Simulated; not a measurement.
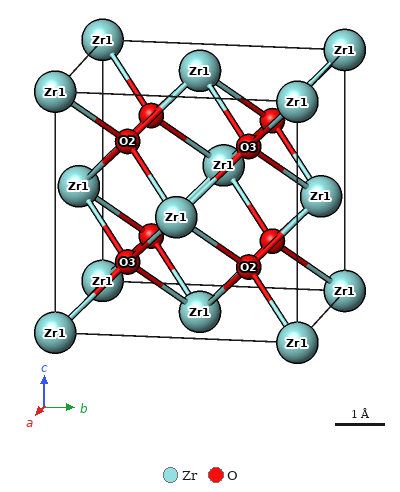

Fig. 1: The input geometry of run A (ball-and-stick view of the cell 4 times as large as that of the calculation, set on its symmetry axes, seen slightly off an axis; atoms are numbered from 1 in the order of the input). Near neighbours in the crystal (not all of them lie inside the picture): Zr has 8 O at 2.20 Å; O has 4 Zr at 2.20 Å.

## Two runs on ZrO2

System: ZrO2 (Fm-3m, 3 atoms in the cell).
Method of run A: DFT, r2SCAN, dispersion d4, plane waves, PAW, no spin polarisation.

The structure derives from an entry of the Crystallography Open Database. The geometry comes from this level: r2SCAN. Text and figures count atoms from 1; the logs count them from 0 in places.

Input file, run A:
```yaml
crystal:
  lattice:
    - [0.0, 2.5447136188, 2.5447136188]
    - [2.5447136188, 0.0, 2.5447136188]
    - [2.5447136188, 2.5447136188, 0.0]
  atoms:
    - { symbol: Zr, position: [0.0, 0.0, 0.0] }
    - { symbol: O, position: [0.25, 0.25, 0.25] }
    - { symbol: O, position: [0.75, 0.75, 0.75] }
kpoints:
  mp_grid: { grid: [6, 6, 6] }
hamiltonian:
  xc: r2scan
  dispersion: d4
scf:
  occupations: { method: fixed }
  n_extra_bands: 4
output:
  forces: true
  stress: true
  eigenvalues: true
```

Command:
```bash
dft run input.yaml --threads 4 --pin off --max-ram 3686MiB --backend cpu --events-out ev --progress --plain --runs-dir out
```

Hardware: 4 threads of Arm Neoverse N1, 16 GiB of memory available, shared host.

Output, shortened to warnings, some set-up lines, iterations and results (run A):
```
Basis set: ecut = 500 eV, 869 PW (Γ), exchange–correlation on 108×108×108 points (64 copies of the dense FFT grid, shifted against one another)
Symmetry: 48 space group operations
k-points: 16 of 216
Initial density: superposition of atomic densities (neutral atoms: chi_scale 0, normalization atom), corrected by the library's trained network
[...]
SCF iter   1: F=—  HF=-5338.239082 eV  |F-HF|=—  |Δ(HF+E_count)|=         —  Δρ=1.63e-2  dr2=1.08e-1  dr2_τ=1.94e-1  ethr=1.77e-3  ⟨swp⟩=4.0  Hψ=1150  notcnv=0  defer=32
SCF iter   2: F=—  HF=-5338.310563 eV  |F-HF|=—  |Δ(HF+E_count)|=   7.15e-2  Δρ=1.21e-2  dr2=2.71e-2  dr2_τ=1.02e-2  ethr=4.49e-4  ⟨swp⟩=2.0  Hψ=541  notcnv=0  defer=32
SCF iter   3: F=—  HF=-5338.304264 eV  |F-HF|=—  |Δ(HF+E_count)|=   6.30e-3  Δρ=3.32e-3  dr2=1.61e-3  dr2_τ=2.23e-4  ethr=1.13e-4  ⟨swp⟩=2.0  Hψ=397  notcnv=0  defer=32
SCF iter   4: F=—  HF=-5338.304592 eV  |F-HF|=—  |Δ(HF+E_count)|=   3.28e-4  Δρ=8.02e-4  dr2=8.11e-5  dr2_τ=2.04e-5  ethr=6.71e-6  ⟨swp⟩=2.6  Hψ=430  notcnv=0  defer=32
SCF iter   5: F=—  HF=-5338.304602 eV  |F-HF|=—  |Δ(HF+E_count)|=   9.35e-6  Δρ=9.27e-5  dr2=6.88e-7  dr2_τ=2.36e-7  ethr=3.38e-7  ⟨swp⟩=2.2  Hψ=370  notcnv=0  defer=6
SCF iter   6: F=-5338.304603 eV  HF=-5338.304603 eV  |F-HF|=6.72e-9  |Δ(HF+E_count)|=   1.21e-6  Δρ=1.15e-5  dr2=1.27e-8  dr2_τ=6.73e-9  ethr=4.17e-10  ⟨swp⟩=7.1  Hψ=1367  …
SCF 1 converged in 6 iterations: F = -5338.304603 eV  dr2 = 1.27e-8
SCF converged after 6 iterations
Free energy (F): -5338.304603 eV
Harris-Foulkes:  -5338.304603 eV  (|F-HF|=6.72e-9)
Internal energy: -5338.304603 eV  (E = F + TS)
E sigma→0 (E₀):  -5338.304603 eV
Fermi energy:    11.843436 eV
--- Per-component energies (eV) ---
  E_band       = -80.385747
  E_kinetic    = 689.417241
  E_local      = -1139.456304  (includes V_loc(G=0)·N_el)
  E_nonlocal   = 169.275989
  E_hartree    = 376.866523
  E_xc         = -305.738851
  E_vxc        = -426.447935  (∫ρ·V_xc dr)
  E_paw        = -3289.491571  (= ΣΔE_a)
  E_vpaw       = -152.707405  (= ΣTr[D̂ρ^β])
  E_aug_tail   = 0.001929  (compensation charges beyond the density's cutoff)
  E_vtau       = 25.796889  (kinetic-family band-sum trace: ∫τ·v_τ [+ j·A + Jᵃ·Aᵃ] dr)
  E_ewald      = -1838.705737
  E_disp       = -0.245199  (pairwise vdW)
  E_core_change = -0.228623  (= ΣΔE_core)
  E_smearing   = -0.000000  (= −TS)
  E_closure    = 0.000000  (closes the sum)
  Σ components = -5338.304603   (vs F -5338.304603, Δ=0.00e0)
--- Forces (eV/Å), atoms counted from 1 ---
  atom   1  Zr    -0.00000000     0.00000000    -0.00000000
  atom   2  O     -0.00000000    -0.00000000    -0.00000000
  atom   3  O      0.00000000    -0.00000000    -0.00000000
  max |Σ_I F_I| component: 4.34e-18 eV/Å
--- Stress (GPa, compression-positive) ---
       -1.453143      -0.000000      -0.000000
        0.000000      -1.453143       0.000000
       -0.000000       0.000000      -1.453143
  P = ⅓ Tr σ = -1.4531 GPa (-14.531 kbar)
```

Run B used a changed input.

The two runs side by side:

```csv
quantity,run A,run B
outcome,converged,converged
free energy per atom (eV),−1779.4349,−1779.3531
gap on the mesh (eV),3.89,3.89
pressure (GPa),−1.45,−0.02
largest force (eV/Å),0.000,0.000
SCF iterations,6,6
irreducible k-points,16,112
plane waves at Γ,869,869
wall time (shared host),1.3 s,7.2 s
```

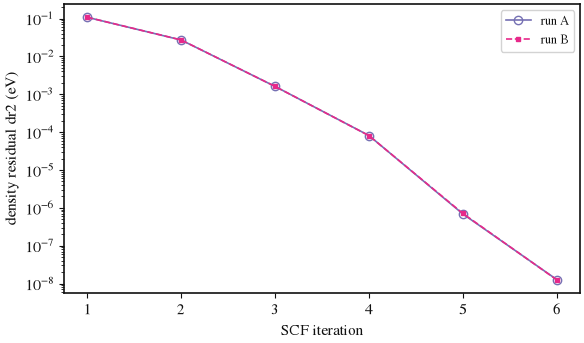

Fig. 2: Convergence of the two runs: density residual dr2 against the SCF iteration. Run A takes 6 iterations in all, and run B takes 6.

Which change of the input explains these differences?

The change (lines with − go, lines with + come):
```diff
+  symmetry: { detect: false }
-  dispersion: d4
```

The total energies belong to different models, so their difference says nothing on which is more stable or more accurate. The pressure goes from −1.45 to −0.02 GPa. The dispersion correction adds attraction between all atoms, which pulls the cell inwards and lowers the pressure. The number of SCF iterations is the same. The irreducible k-points go from 16 to 112.

Output, shortened to warnings, some set-up lines, iterations and results (run B):
```
Basis set: ecut = 500 eV, 869 PW (Γ), exchange–correlation on 108×108×108 points (64 copies of the dense FFT grid, shifted against one another)
Symmetry: 1 space group operations
k-points: 112 of 216 (time reversal used)
Initial density: superposition of atomic densities (neutral atoms: chi_scale 0, normalization atom), corrected by the library's trained network
[...]
SCF iter   1: F=—  HF=-5337.993765 eV  |F-HF|=—  |Δ(HF+E_count)|=         —  Δρ=1.63e-2  dr2=1.08e-1  dr2_τ=1.94e-1  ethr=1.77e-3  ⟨swp⟩=4.0  Hψ=8139  notcnv=0  defer=223
SCF iter   2: F=—  HF=-5338.065390 eV  |F-HF|=—  |Δ(HF+E_count)|=   7.16e-2  Δρ=1.21e-2  dr2=2.72e-2  dr2_τ=1.02e-2  ethr=4.49e-4  ⟨swp⟩=2.0  Hψ=3800  notcnv=0  defer=224
SCF iter   3: F=—  HF=-5338.059067 eV  |F-HF|=—  |Δ(HF+E_count)|=   6.32e-3  Δρ=3.32e-3  dr2=1.61e-3  dr2_τ=2.23e-4  ethr=1.13e-4  ⟨swp⟩=2.0  Hψ=2795  notcnv=0  defer=224
SCF iter   4: F=—  HF=-5338.059393 eV  |F-HF|=—  |Δ(HF+E_count)|=   3.26e-4  Δρ=7.96e-4  dr2=8.07e-5  dr2_τ=2.00e-5  ethr=6.71e-6  ⟨swp⟩=2.6  Hψ=3020  notcnv=0  defer=224
SCF iter   5: F=—  HF=-5338.059403 eV  |F-HF|=—  |Δ(HF+E_count)|=   1.03e-5  Δρ=9.30e-5  dr2=7.09e-7  dr2_τ=2.36e-7  ethr=3.36e-7  ⟨swp⟩=2.2  Hψ=2591  notcnv=0  defer=51
SCF iter   6: F=-5338.059404 eV  HF=-5338.059404 eV  |F-HF|=7.75e-9  |Δ(HF+E_count)|=   1.22e-6  Δρ=1.16e-5  dr2=1.25e-8  dr2_τ=6.73e-9  ethr=4.17e-10  ⟨swp⟩=7.3  Hψ=9497  …
SCF 1 converged in 6 iterations: F = -5338.059404 eV  dr2 = 1.25e-8
SCF converged after 6 iterations
Free energy (F): -5338.059404 eV
Harris-Foulkes:  -5338.059404 eV  (|F-HF|=7.75e-9)
Internal energy: -5338.059404 eV  (E = F + TS)
E sigma→0 (E₀):  -5338.059404 eV
Fermi energy:    11.843441 eV
--- Per-component energies (eV) ---
  E_band       = -80.385752
  E_kinetic    = 689.417232
  E_local      = -1139.456242  (includes V_loc(G=0)·N_el)
  E_nonlocal   = 169.275978
  E_hartree    = 376.866471
  E_xc         = -305.738851
  E_vxc        = -426.447936  (∫ρ·V_xc dr)
  E_paw        = -3289.491561  (= ΣΔE_a)
  E_vpaw       = -152.707400  (= ΣTr[D̂ρ^β])
  E_aug_tail   = 0.001929  (compensation charges beyond the density's cutoff)
  E_vtau       = 25.796889  (kinetic-family band-sum trace: ∫τ·v_τ [+ j·A + Jᵃ·Aᵃ] dr)
  E_ewald      = -1838.705737
  E_core_change = -0.228623  (= ΣΔE_core)
  E_smearing   = -0.000000  (= −TS)
  E_closure    = -0.000000  (closes the sum)
  Σ components = -5338.059404   (vs F -5338.059404, Δ=0.00e0)
--- Forces (eV/Å), atoms counted from 1 ---
  atom   1  Zr     0.00000017    -0.00000014    -0.00000007
  atom   2  O     -0.00000002    -0.00000004    -0.00000005
  atom   3  O      0.00000009     0.00000003     0.00000003
  max |Σ_I F_I| component: 2.46e-7 eV/Å
--- Stress (GPa, compression-positive) ---
       -0.015891       0.000009       0.000006
        0.000009      -0.015892      -0.000001
        0.000006      -0.000001      -0.015892
  P = ⅓ Tr σ = -0.0159 GPa (-0.159 kbar)
```
